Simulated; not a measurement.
NiO2: several calculations on one system

Part 1: Relaxation

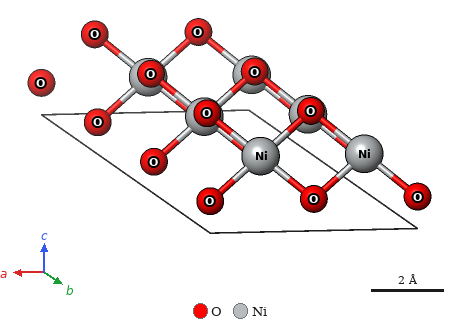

Starting structure of a slab of composition NiO2. A ball-and-stick model of the 2 × 3 repeat of the cell, outlined in the plane, without the vacuum, seen from a free direction.

Case: biaxial strain +0.040, atoms relaxed.

The calculation used an electronic-structure code, DFT PBE+U+D3(BJ), scalar-relativistic, plane waves, PAW.

Input file:
```yaml
crystal:
  lattice:
    - [2.9170657359, 0.0, 0.0]
    - [-1.4585328679, 2.5262313398, 0.0]
    - [0.0, 0.0, 29.8192111127]
  atoms:
    - { symbol: O, position: [0.9973940899, 0.9947881797, 0.4678342926] }
    - { symbol: Ni, position: [0.3307271089, 0.6614542177, 0.5] }
    - { symbol: O, position: [0.6640601278, 0.3281202557, 0.5321657074] }
  periodic: [true, true, false]
basis:
  ecutwfc: 420
kpoints:
  mp_grid: { grid: [12, 12, 1] }
  band_path:
    path:
      - [0, 0, 0]
      - [0.5, 0, 0]
      - [0.3333333333333, 0.3333333333333, 0]
      - [0, 0, 0]
    npoints: 8
hamiltonian:
  xc: pbe
  dispersion: d3bj
  hubbard: { sites: [{ species: Ni, l: d, u_eff: 6.2 }] }
scf:
  occupations: { method: gaussian, width: 0.02 }
output:
  forces: true
  stress: true
  eigenvalues: true
  write_density: true
  write_potential: true
  elf: true
  volumetric_format: npy
relax:
  adjacent_minimum: "off"
  f_tol: 0.01
  max_steps: 40
```

Run as
```bash
dft run input.yaml --threads 2 --pin off --max-ram 5120MiB --backend cpu --events-out ev --progress --plain --runs-dir out
```

> What does the optimiser find from here?

The largest moves relative to the layer's centre, 0.047 Å, are those of O1 and O3. O3 goes along the normal (−c). Ni stays in place. The cell doesn't change. Near-neighbour distances that change, for instance: Ni2–O3 1.938 → 1.915 Å. Over 2 accepted moves (3 points after the start) the energy falls by 34.8 meV per cell of the calculation. Largest force component: 0.73 eV/Å at the start, 0.0013 eV/Å at the end. 1 step only repeated the SCF at the same geometry. The run took 33 s on 2 threads of Intel(R) Xeon(R) Platinum 8488C (Sapphire Rapids) (shared host), peak memory 0.66 GiB.

Step by step:

```tsv
step	E − E(0), meV/atom	largest force component, eV/Å	note
0	0.00	0.7255	
1	-9.04	0.3429	
2	-11.59	0.0020	
3	-11.59	0.0013	same geometry, SCF repeated
```

Part 2: Relaxation

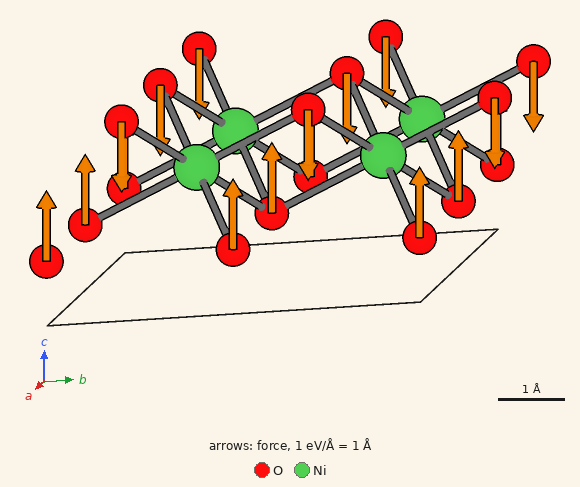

Starting geometry of a slab of composition NiO₂ with the computed forces as orange arrows. Style: ball-and-stick. Shown: the 2 × 2 repeat of the cell, outlined in the plane, without the vacuum, slightly off an axis.

Case: biaxial strain +0.070, atoms relaxed.

These are results of an electronic-structure code, DFT PBE+U+D3(BJ), scalar-relativistic, plane waves, PAW, not measurements. Settings: plane-wave cutoff 420 eV; k-point mesh 12 × 12 × 1; occupations gaussian; smearing width 0.02 eV; U Ni 6.2 eV; no spin polarisation; atoms relaxed in a fixed cell; force threshold 0.01 eV/Å; at most 40 steps.

What follows when this structure is relaxed?

Answer. It isn't relaxed: the largest force vector, on O atoms, is 1.11 eV/Å. The atoms end up moving mostly along the starting forces (cosine between the two patterns 1.00). The largest moves relative to the layer's centre, 0.082 Å, are those of O atoms. Ni stays in place. The cell stays as it was. Near-neighbour distances that change, for instance: Ni–O 1.981 → 1.942 Å. Bond angles that change, for instance: Ni–O–Ni 98.5° → 101.2°, O–Ni–O 81.5° → 78.8°, O–Ni–O 98.5° → 101.2°. The energy falls by 93.2 meV per cell of the calculation in 3 accepted moves (4 points after the start). The largest force component goes from 1.1 to 0.0017 eV/Å. 1 step only repeated the SCF at the same geometry. The run took 36 s on 2 threads of Intel(R) Xeon(R) Platinum 8488C (Sapphire Rapids), with other jobs on the host, peak memory 0.65 GiB.

Part 3: Series

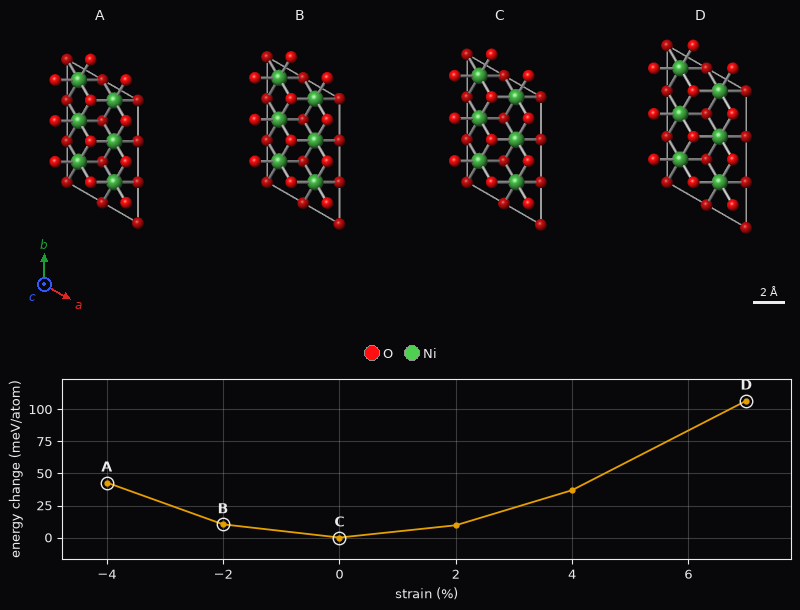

Members of a series of calculations on a slab of composition NiO₂ (cut from the C2/m phase), marked on the first curve. A ball-and-stick model of the 2 × 3 repeat of the cell, outlined in the plane, without the vacuum, seen along the c axis.

Computed with DFT PBE+U+D3(BJ), scalar-relativistic, plane waves, PAW. (plane-wave cutoff 420 eV; k-point mesh 12 × 12 × 1; occupations gaussian; smearing width 0.02 eV; U Ni 6.2 eV; no spin polarisation)

Which kind of strain is it, and how does the structure respond?

Answer. A sheet under strain in its plane, biaxially. A (strain −4.0 %): energy change 42.9 meV/atom. B (strain −2.0 %): energy change 10.3 meV/atom. C (strain 0.0 %): energy change 0.0 meV/atom. D (strain 7.0 %): energy change 107 meV/atom. The rest compares A with D. In the plane the drawn cell goes a 5.385 → 6.002 Å (+11.5 %), b 8.078 → 9.004 Å (+11.5 %). Among the bonded contacts that change: Ni–O 1.854 → 1.942 Å.
